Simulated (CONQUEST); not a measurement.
# HCl: molecular dynamics (part 1 of 4)

The run: molecular dynamics of HCl (Fmmm, 8 atoms in the cell). Method and program: Kohn-Sham DFT of a periodic cell, WC, PseudoDojo NC PBEsol, no spin polarisation (CONQUEST 1.3).

The structure derives from an entry of the Crystallography Open Database.

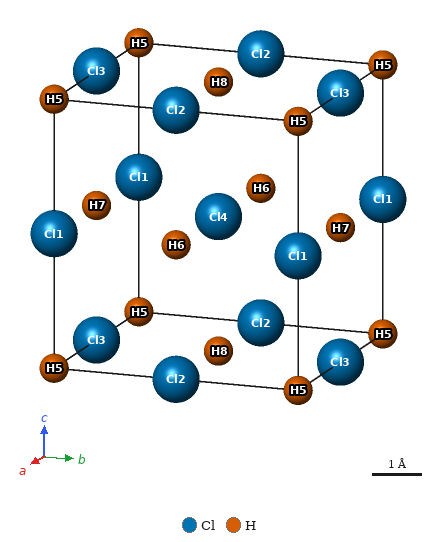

*The starting structure (ball-and-stick view of the cell of the calculation, seen slightly off an axis; atoms are numbered from 1 in the order of the input).*

Input
```
IO.Title HCl
IO.Coordinates coords.dat
IO.FractionalAtomicCoords F
IO.Iprint 2
IO.Iprint_init 1
General.NumberOfSpecies 2
General.PseudopotentialType hamann
General.FunctionalType 104
General.DifferentFunctional T
AtomMove.TypeOfRun md
Grid.GridCutoff 120
DM.SolutionMethod diagon
Diag.MPMesh T
Diag.GammaCentred T
Diag.MPMeshX 3
Diag.MPMeshY 3
Diag.MPMeshZ 3
Diag.kT 0.00183747
minE.SCTolerance 1e-5
Diag.SmearingType 1
Diag.MPOrder 2
SC.MaxIters 100
IO.AtomChargeOutput T
AtomMove.NumSteps 20
AtomMove.WriteExtXYZ T
AtomMove.OutputFreq 1
AtomMove.WriteXSF F
IO.Iprint_SC 1
IO.Iprint_DM 1
AtomMove.IonTemperature 300
AtomMove.Timestep 0.5
MD.Ensemble nvt
General.RNGSeed 624
MD.Thermostat svr
MD.tauT 100
%block ChemicalSpeciesLabel
1 35.450 Cl
2 1.010 H
%endblock
```

Launched with:
```bash
OMP_NUM_THREADS=1 Conquest
```

Log
```
Simulation cell dimensions:     9.5053 a0 x    10.1100 a0 x    10.7903 a0

      Atomic coordinates (a0)
         Atom         X         Y         Z  Species
            1    0.0000    0.0000    5.3952        1
            2    0.0000    5.0550    0.0000        1
            3    4.7527    0.0000    0.0000        1
            4    4.7527    5.0550    5.3952        1
            5    0.0000    0.0000    0.0000        2
            6    0.0000    5.0550    5.3952        2
            7    4.7527    0.0000    5.3952        2
            8    4.7527    5.0550    0.0000        2

         Monkhorst-Pack mesh:   3 x   3 x   3 gamma-centred
        This calculation includes non-local pseudopotentials,
         with a maximum core radius of      6.72726398

    Job title: HCl
    Job to be run: NVT MD run for    20 steps
      Initial ion temperature:   300.000K

    Ground state search:
      Support functions represented with PAO basis
      1:1 PAO to SF mapping
      Non-spin-polarised electrons
      Solving for the K matrix using diagonalisation
      Using order  2 Methfessel-Paxton smearing

    Integration grid size:     48 x   60 x   60

    Integration grid spacing:  0.198 a0 x 0.169 a0 x 0.180 a0

    Number of species:  2
    --------------------------------------------------------
    |   #  mass (au)  Charge (e)  SF Rad (a0)  NSF  Label  |
    --------------------------------------------------------
    |   1     35.450       7.000        5.941   13  Cl     |
    |   2      1.010       1.000        6.931    5  H      |
    --------------------------------------------------------
          SCF tolerance:                 0.00001000
          SCF iterations:               100

    The functional used will be GGA WC

    Minimum blocs/proc is     2700. Maximum blocs/proc is     2700
    set_atom_dens: In set_atomic_density, electrons :      32.000000000000

    Screened ion int: energy:     -52.239852841904 Ha

    md_run: starting MD run with     20 steps
    init_md: MD ensemble is nvt
    init_vel: initial kinetic energy is     300.000 K
    init_thermo: starting
    init_thermo: Thermostat type: svr
    init_thermo: Extended system: F
    init_thermo:Target temperature        T_ext =     300.00
    init_thermo:Coupling time period      tau_T =     100.00
    init_baro:Barostat type:   none
    init_baro:Extended system: F
          [... energies of 7 SCF cycles ...]
      PulayMixSC: Reached SCF tolerance of  0.87885E-05 after      7 iterations
      | Number of electrons      =        31.999990
      | GS Energy with kT -> 0   =       -67.519342665450864 Ha
      | Free Energy as E-TS      =       -67.519343512038091 Ha
      |* Harris-Foulkes energy   =       -67.519340125689183 Ha
      |* DFT total energy        =       -67.519339702684846 Ha

      force: Maximum force :        0.00000000(Ha/a0) on atom         4 in x direction
      force: Force Residual:        0.00000000 Ha/a0
      force: Total stress:         16.50661444    10.60413525     6.94074365 GPa
      force: Average pressure:    -11.35049778 GPa

      get_E_and_F: Change in energy during last step of electronic optimisation:  0.80809E-04

    MD step:      0 KE:         0.01140035 Ha IntEnergy:         -67.51934013 Ha TotalEnergy:         -67.50793977 Ha
    Ionic temperature       :    300.00000000 K
    write_md_data: starting

    md_run: iteration     1
    integrate_pt: first call
    update_pos_and_box: starting

    Screened ion int: energy:     -52.239835773124 Ha

          [... energies of 3 SCF cycles ...]
      PulayMixSC: Reached SCF tolerance of  0.90168E-05 after      3 iterations
      | Number of electrons      =        31.999994
      | GS Energy with kT -> 0   =       -67.519378687439811 Ha
      | Free Energy as E-TS      =       -67.519379610608979 Ha
      |* Harris-Foulkes energy   =       -67.519375917932322 Ha
      |* DFT total energy        =       -67.519375639457309 Ha

      force: Maximum force :        0.00187654(Ha/a0) on atom         4 in x direction
      force: Force Residual:        0.00116790 Ha/a0
      force: Total stress:         16.35353518    10.54245013     6.80989506 GPa
      force: Average pressure:    -11.23529346 GPa

      get_E_and_F: Change in energy during last step of electronic optimisation: -0.74096E-06
    integrate_pt: second call

    MD step:      1 KE:         0.01143003 Ha IntEnergy:         -67.51937592 Ha TotalEnergy:         -67.50794588 Ha
    Ionic temperature       :    300.78101546 K
    Maximum force:               0.00187654 Ha/a0
    Force Residual:              0.00116790 Ha/a0
    Energy change:              -0.00003579 Ha
    Conserved quantity H'   :    -67.50794588 Ha
    Components of conserved quantity
    Kinetic energy          :      0.01143003 Ha
    Potential energy        :    -67.51937592 Ha
    SVR energy              :     -0.00019554 Ha

      Simulation cell dimensions:     9.5053 a0 x    10.1100 a0 x    10.7903 a0

      Atomic coordinates (a0)
         Atom         X         Y         Z  Species
            1    0.0037    0.0036    5.3964        1
            2    0.0026    5.0558   10.7903        1
            3    4.7518   10.1058   10.7895        1
            4    4.7467    5.0534    5.3939        1
            5    9.5033    0.0108   10.7873        2
            6    0.0148    5.0728    5.3888        2
            7    4.7599    0.0158    5.4209        2
            8    4.7557    5.0593    0.0167        2
    get_T_and_KE: KE:     0.011821 Ha
    get_T_and_KE: T:    311.072239 K
    get_P_and_stress:  P:   -11.011694 GPa
    get_P_and_stress: PV:     0.000000 Ha
    write_md_data: starting

    md_run: iteration     2
    integrate_pt: first call
    update_pos_and_box: starting

    Screened ion int: energy:     -52.239782759728 Ha

          [... energies of 4 SCF cycles ...]
      PulayMixSC: Reached SCF tolerance of  0.59873E-05 after      4 iterations
      | Number of electrons      =        31.999994
      | GS Energy with kT -> 0   =       -67.519489581108004 Ha
      | Free Energy as E-TS      =       -67.519491608163364 Ha
      |* Harris-Foulkes energy   =       -67.519483499941941 Ha
      |* DFT total energy        =       -67.519483034129536 Ha

      force: Maximum force :        0.00277491(Ha/a0) on atom         4 in x direction
      force: Force Residual:        0.00192770 Ha/a0
      force: Total stress:         16.38727419    10.58065155     6.85919637 GPa
      force: Average pressure:    -11.27570737 GPa

      get_E_and_F: Change in energy during last step of electronic optimisation: -0.91482E-06
    integrate_pt: second call

    MD step:      2 KE:         0.01192532 Ha IntEnergy:         -67.51948350 Ha TotalEnergy:         -67.50755818 Ha
    Ionic temperature       :    313.81434050 K
    Maximum force:               0.00277491 Ha/a0
    Force Residual:              0.00192770 Ha/a0
    Energy change:              -0.00010758 Ha
    Conserved quantity H'   :    -67.50775372 Ha
    Components of conserved quantity
    Kinetic energy          :      0.01192532 Ha
    Potential energy        :    -67.51948350 Ha
    SVR energy              :     -0.00022052 Ha

      Simulation cell dimensions:     9.5053 a0 x    10.1100 a0 x    10.7903 a0

      Atomic coordinates (a0)
         Atom         X         Y         Z  Species
            1    0.0074    0.0073    5.3976        1
            2    0.0052    5.0567   10.7902        1
            3    4.7509   10.1016   10.7887        1
            4    4.7405    5.0518    5.3925        1
            5    9.5013    0.0219   10.7841        2
            6    0.0300    5.0910    5.3822        2
            7    4.7673    0.0320    5.4471        2
            8    4.7587    5.0637    0.0338        2
    get_T_and_KE: KE:     0.011975 Ha
    get_T_and_KE: T:    315.129135 K
    get_P_and_stress:  P:   -11.049192 GPa
    get_P_and_stress: PV:     0.000000 Ha
    write_md_data: starting

    md_run: iteration     3
    integrate_pt: first call
    update_pos_and_box: starting

    Screened ion int: energy:     -52.239691204920 Ha

          [... energies of 4 SCF cycles ...]
      PulayMixSC: Reached SCF tolerance of  0.93494E-05 after      4 iterations
      | Number of electrons      =        31.999996
      | GS Energy with kT -> 0   =       -67.519680937720835 Ha
      | Free Energy as E-TS      =       -67.519683177564971 Ha
      |* Harris-Foulkes energy   =       -67.519674218188413 Ha
      |* DFT total energy        =       -67.519673500359829 Ha

      force: Maximum force :        0.00417441(Ha/a0) on atom         6 in x direction
      force: Force Residual:        0.00289928 Ha/a0
      force: Total stress:         16.30603624    10.51497553     6.81953801 GPa
      force: Average pressure:    -11.21351659 GPa

      get_E_and_F: Change in energy during last step of electronic optimisation: -0.43745E-06
    integrate_pt: second call

    MD step:      3 KE:         0.01216538 Ha IntEnergy:         -67.51967422 Ha TotalEnergy:         -67.50750884 Ha
    Ionic temperature       :    320.13158379 K
    Maximum force:               0.00417441 Ha/a0
    Force Residual:              0.00289928 Ha/a0
    Energy change:              -0.00019072 Ha
    Conserved quantity H'   :    -67.50772936 Ha
    Components of conserved quantity
    Kinetic energy          :      0.01216538 Ha
    Potential energy        :    -67.51967422 Ha
    SVR energy              :     -0.00024333 Ha

      Simulation cell dimensions:     9.5053 a0 x    10.1100 a0 x    10.7903 a0

      Atomic coordinates (a0)
         Atom         X         Y         Z  Species
            1    0.0111    0.0109    5.3989        1
            2    0.0078    5.0575   10.7901        1
            3    4.7500   10.0973   10.7879        1
            4    4.7344    5.0501    5.3912        1
            5    9.4992    0.0332   10.7809        2
            6    0.0459    5.1094    5.3756        2
            7    4.7748    0.0486    5.4736        2
            8    4.7618    5.0682    0.0510        2
    get_T_and_KE: KE:     0.012211 Ha
    get_T_and_KE: T:    321.332170 K
    get_P_and_stress:  P:   -10.982543 GPa
    get_P_and_stress: PV:     0.000000 Ha
    write_md_data: starting

    md_run: iteration     4
    integrate_pt: first call
    update_pos_and_box: starting

    Screened ion int: energy:     -52.239556754684 Ha

          [... energies of 4 SCF cycles ...]
      PulayMixSC: Reached SCF tolerance of  0.98033E-05 after      4 iterations
      | Number of electrons      =        31.999998
      | GS Energy with kT -> 0   =       -67.519966466595520 Ha
      | Free Energy as E-TS      =       -67.519968156100205 Ha
      |* Harris-Foulkes energy   =       -67.519961398081435 Ha
      |* DFT total energy        =       -67.519960685753588 Ha

      force: Maximum force :        0.00570387(Ha/a0) on atom         6 in x direction
      force: Force Residual:        0.00394601 Ha/a0
      force: Total stress:         16.38485845    10.60795805     6.92303820 GPa
      force: Average pressure:    -11.30528490 GPa

      get_E_and_F: Change in energy during last step of electronic optimisation:  0.19860E-05
    integrate_pt: second call

    MD step:      4 KE:         0.01249255 Ha IntEnergy:         -67.51996140 Ha TotalEnergy:         -67.50746885 Ha
    Ionic temperature       :    328.74109291 K
    Maximum force:               0.00570387 Ha/a0
    Force Residual:              0.00394601 Ha/a0
    Energy change:              -0.00028718 Ha
    Conserved quantity H'   :    -67.50771218 Ha
    Components of conserved quantity
    Kinetic energy          :      0.01249255 Ha
    Potential energy        :    -67.51996140 Ha
    SVR energy              :     -0.00034592 Ha

      Simulation cell dimensions:     9.5053 a0 x    10.1100 a0 x    10.7903 a0

      Atomic coordinates (a0)
         Atom         X         Y         Z  Species
            1    0.0148    0.0146    5.4002        1
            2    0.0104    5.0583   10.7901        1
            3    4.7491   10.0930   10.7870        1
            4    4.7282    5.0484    5.3899        1
            5    9.4970    0.0447   10.7776        2
            6    0.0629    5.1282    5.3689        2
            7    4.7826    0.0656    5.5004        2
            8    4.7649    5.0730    0.0685        2
    get_T_and_KE: KE:     0.012698 Ha
    get_T_and_KE: T:    334.139943 K
    get_P_and_stress:  P:   -11.065105 GPa
    get_P_and_stress: PV:     0.000000 Ha
    write_md_data: starting

    md_run: iteration     5
    integrate_pt: first call
    update_pos_and_box: starting

    Screened ion int: energy:     -52.239371695442 Ha

          [... energies of 5 SCF cycles ...]
      PulayMixSC: Reached SCF tolerance of  0.20460E-05 after      5 iterations
      | Number of electrons      =        32.000000
      | GS Energy with kT -> 0   =       -67.520361334354050 Ha
      | Free Energy as E-TS      =       -67.520360650539885 Ha
      |* Harris-Foulkes energy   =       -67.520363385796514 Ha
      |* DFT total energy        =       -67.520363366179808 Ha

      force: Maximum force :        0.00735740(Ha/a0) on atom         6 in x direction
      force: Force Residual:        0.00493720 Ha/a0
      force: Total stress:         16.29563372    10.55179924     6.86185880 GPa
      force: Average pressure:    -11.23643058 GPa

      get_E_and_F: Change in energy during last step of electronic optimisation:  0.18071E-05
    integrate_pt: second call

    MD step:      5 KE:         0.01308842 Ha IntEnergy:         -67.52036339 Ha TotalEnergy:         -67.50727496 Ha
    Ionic temperature       :    344.42143411 K
    Maximum force:               0.00735740 Ha/a0
    Force Residual:              0.00493720 Ha/a0
    Energy change:              -0.00040199 Ha
    Conserved quantity H'   :    -67.50762088 Ha
    Components of conserved quantity
    Kinetic energy          :      0.01308842 Ha
    Potential energy        :    -67.52036339 Ha
    SVR energy              :     -0.00024226 Ha

      Simulation cell dimensions:     9.5053 a0 x    10.1100 a0 x    10.7903 a0

      Atomic coordinates (a0)
         Atom         X         Y         Z  Species
            1    0.0186    0.0183    5.4014        1
            2    0.0130    5.0591   10.7900        1
            3    4.7482   10.0887   10.7862        1
            4    4.7219    5.0467    5.3885        1
            5    9.4948    0.0567   10.7742        2
            6    0.0813    5.1477    5.3620        2
            7    4.7909    0.0834    5.5280        2
            8    4.7681    5.0782    0.0864        2
    get_T_and_KE: KE:     0.012881 Ha
    get_T_and_KE: T:    338.965837 K
    get_P_and_stress:  P:   -10.992781 GPa
    get_P_and_stress: PV:     0.000000 Ha
    write_md_data: starting

    md_run: iteration     6
    integrate_pt: first call
    update_pos_and_box: starting

    Screened ion int: energy:     -52.239130360956 Ha

          [... energies of 5 SCF cycles ...]
      PulayMixSC: Reached SCF tolerance of  0.34401E-05 after      5 iterations
      | Number of electrons      =        32.000004
      | GS Energy with kT -> 0   =       -67.520872397860614 Ha
      | Free Energy as E-TS      =       -67.520872128061640 Ha
      |* Harris-Foulkes energy   =       -67.520873207257566 Ha
      |* DFT total energy        =       -67.520873097938505 Ha

      force: Maximum force :        0.00909659(Ha/a0) on atom         6 in x direction
      force: Force Residual:        0.00605992 Ha/a0
      force: Total stress:         16.24592907    10.55173415     6.86301555 GPa
      force: Average pressure:    -11.22022626 GPa

      get_E_and_F: Change in energy during last step of electronic optimisation:  0.16868E-06
    integrate_pt: second call

    MD step:      6 KE:         0.01339173 Ha IntEnergy:         -67.52087321 Ha TotalEnergy:         -67.50748148 Ha
    Ionic temperature       :    352.40301891 K
    Maximum force:               0.00909659 Ha/a0
    Force Residual:              0.00605992 Ha/a0
    Energy change:              -0.00050982 Ha
    Conserved quantity H'   :    -67.50772373 Ha
    Components of conserved quantity
    Kinetic energy          :      0.01339173 Ha
    Potential energy        :    -67.52087321 Ha
    SVR energy              :     -0.00058652 Ha

      Simulation cell dimensions:     9.5053 a0 x    10.1100 a0 x    10.7903 a0
```

Time and hardware: the WC dynamics run behind this took 13 min of wall time on one thread of AMD EPYC 7R43 (Zen 3). The host was shared with other jobs, which can slow a run.
